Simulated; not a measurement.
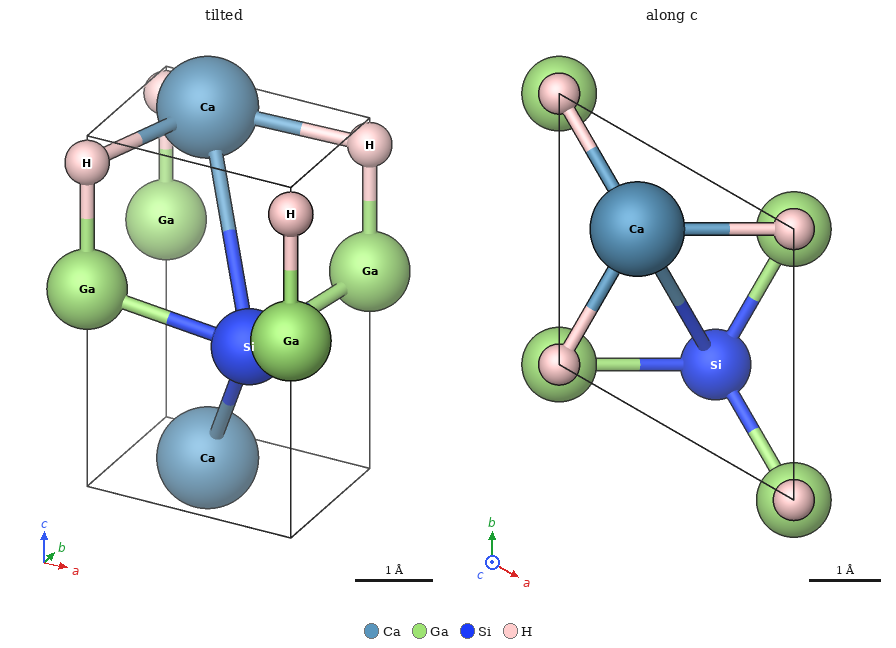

The crystal in a ball-and-stick representation, seen slightly off an axis and along the c axis. The box is the conventional unit cell; atoms on or close to its faces, edges and corners are drawn wherever they repeat.

CaGaSiH, space group P3m1 (No. 156), a = 3.831 Å, b = 3.831 Å, c = 4.751 Å, α = 90.00°, β = 90.00°, γ = 120.00°. Its origin is a structure based on an entry of the Crystallography Open Database. The cell was then strained or its atoms displaced on purpose. It went into a calculation with the program.

This one geometry was computed with an electronic-structure code (DFT, plane waves, PAW) at three levels of theory: HSE06, PBE and r2SCAN. It was relaxed with r2SCAN and then strained.

> How does the band gap change with the level of theory?

PBE: a gap of 0.07 eV, indirect; r2SCAN: a gap of 0.26 eV, indirect; HSE06: a gap of 0.54 eV, indirect.

> Collect the results in a table.

| level | cutoff (eV) | k-mesh of the run's cell | gap (eV) | pressure (GPa) |
| --- | --- | --- | --- | --- |
| HSE06 | 420 | 6×6×4 | 0.54 | 12.9 |
| PBE | 420 | 12×12×6 | 0.07 | 13.0 |
| r2SCAN | 500 | 12×12×6 | 0.26 | 12.0 |

Gaps are taken on the k-mesh, the band path or extra points of each run.

Wall time of the runs with 4 atoms in the input: PBE single point, 6.8 s; r2SCAN single point, 16 s; HSE06 single point, 73 s. They ran on 4 threads of Arm Neoverse N1. The times give a sense of scale, and aren't a controlled comparison. The hosts were shared, and the program was a development build.
